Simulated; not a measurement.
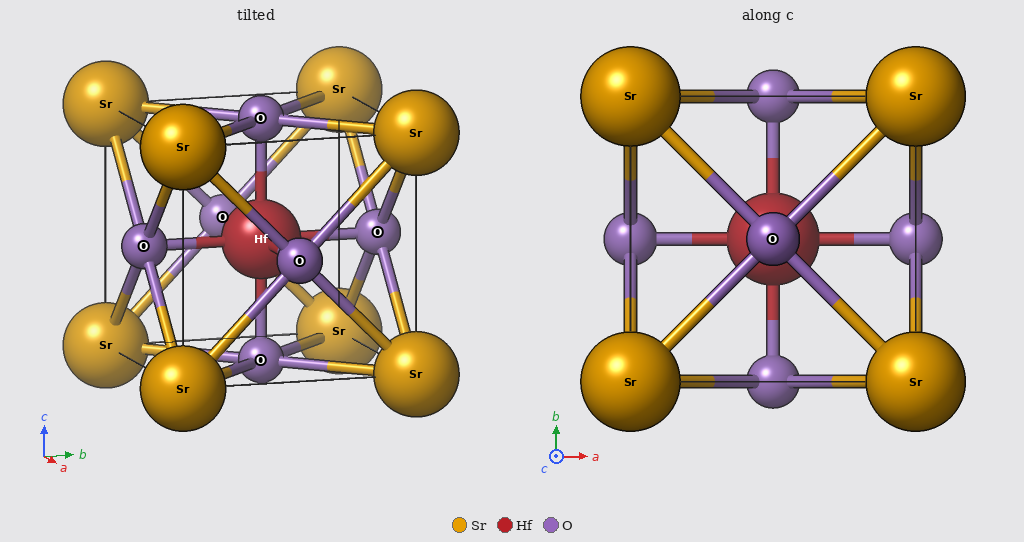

A ball-and-stick rendering, viewed slightly off an axis and along the c axis. The lines enclose the conventional unit cell; boundary atoms appear with their images. Cell: a = 4.12 Å, b = 4.12 Å, c = 4.12 Å, α = 90.00°, β = 90.00°, γ = 90.00°.

It goes back to a structure as deposited in the Crystallography Open Database, scaled to 103.0 % of the listed volume. The structure drawn was relaxed with DFT, PAW plane waves, r2SCAN.

Q: Notes on the structure:

A: Chemical formula SrHfO3. The lattice is primitive cubic and the space group Pm-3m (No. 221). The prototype is cubic perovskite. Counting shared atoms by their share gives 1 Sr, 1 Hf, 3 O, or 5 atoms. About every Sr there are twelve O in a cuboctahedral arrangement at about 2.9 Å. Hf bonds to six O in an octahedral arrangement at about 2.1 Å. Each O has four Sr and two Hf in a distorted octahedral arrangement (about 2.9 Å to Sr, 2.1 Å to Hf). The bonds build a three-dimensional framework.

The numbers come from an electronic-structure code, DFT, PAW plane waves, r2SCAN, using E_cut = 500 eV, a 6×6×6 k-point grid, Fermi-Dirac smearing of 0.1 eV, no spin polarisation.

Q: Metal or not?

A: An insulator at this level, with a gap of 4.37 eV on the k-mesh.

Q: State the Bader charges by element.

A: Sr +1.65 e; Hf +2.69 e; O -1.44 e.

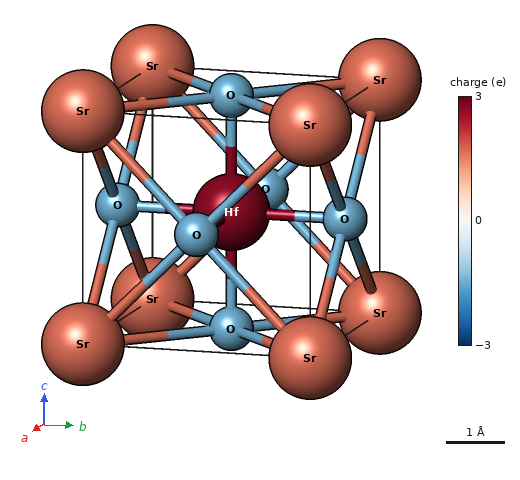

The atoms coloured by those charges. The run's cell of 5 atoms is drawn.

Q: Does this geometry sit at a stationary point of the energy?

A: Yes. All forces vanish to within 0.01 eV/Å. The pressure is 0.0 GPa, close to zero.

Time and hardware: the run behind this (5 atoms in its input) took 26 s of wall time on 2 threads of AMD EPYC 9R14 (Zen 4). The command was `dft run input.yaml --threads 2 --pin off --max-ram 3584MiB --backend cpu --events-out ev --progress --plain --runs-dir out`. The host was shared with other jobs. The program was a development build.
